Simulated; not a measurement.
System: LaMg, space group Pm-3m (No. 221).

Structure:
```
La Mg
1.0
     3.96500    0.00000    0.00000
     0.00000    3.96500    0.00000
     0.00000    0.00000    3.96500
La Mg
1 1
Direct
  0.50000 0.50000 0.50000
  0.00000 0.00000 0.00000
```

Method: all-electron LAPW DFT, no spin polarisation; energies at scaled volumes of the given cell, shape and fractions fixed, counted from the fit's minimum, third-order Birch-Murnaghan fit. Level: PBE.

k mesh 7×7×7; occupations Fermi–Dirac; smearing width 0.05 eV; potentials all electron LAPW, scalar relativistic; program settings basis error eV/atom 0.0005.

What does the calculation give for the energy and pressure against volume? The volume takes the values 29.30, 29.92, 30.54, 31.17, 31.79, 32.41, 33.04 Å³/atom.

A third-order Birch–Murnaghan fit gives V0 = 31.40 Å³/atom, B0 = 34 GPa and B′ = 3.5. The energy is 16.53 meV/atom at volume 29.30 Å³/atom and 8.44 meV/atom at 33.04 Å³/atom; the lowest computed point is at volume 31.17 Å³/atom (0.18 meV/atom), and no other minimum shows. The pressure falls from 2.66 GPa at volume 29.30 Å³/atom to −1.59 GPa at 33.04 Å³/atom, and changes sign near 31.40 Å³/atom.

```tsv
volume (Å³/atom)	energy (meV/atom)	pressure (GPa)
29.30	16.53	2.66
29.92	7.92	1.78
30.54	2.56	0.98
31.17	0.18	0.25
31.79	0.52	-0.42
32.41	3.34	-1.03
33.04	8.44	-1.59
```

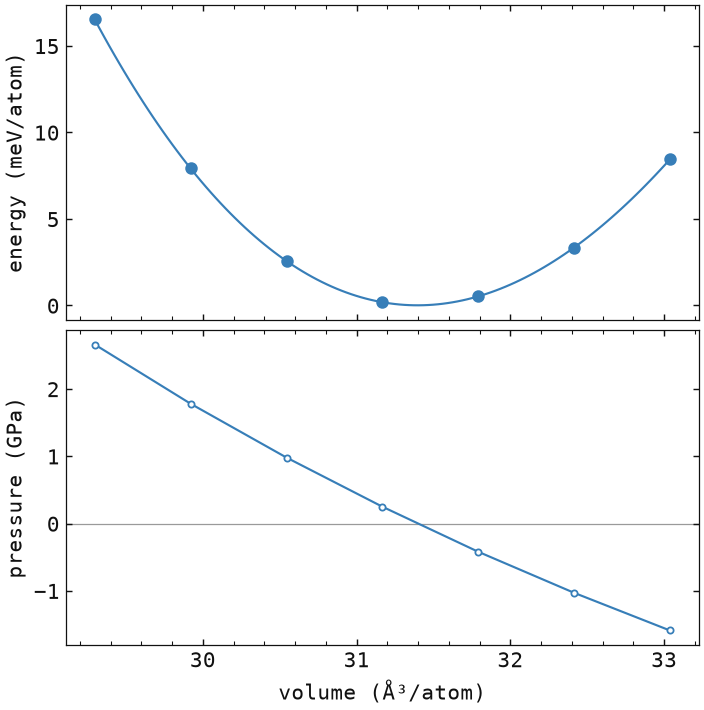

Time and hardware: the PBE equation of state behind this (2 atoms in its input) took 24 s (wall time) on 2 threads of AMD EPYC 7R43 (Zen 3). The host was shared with other jobs. The program was a development build.
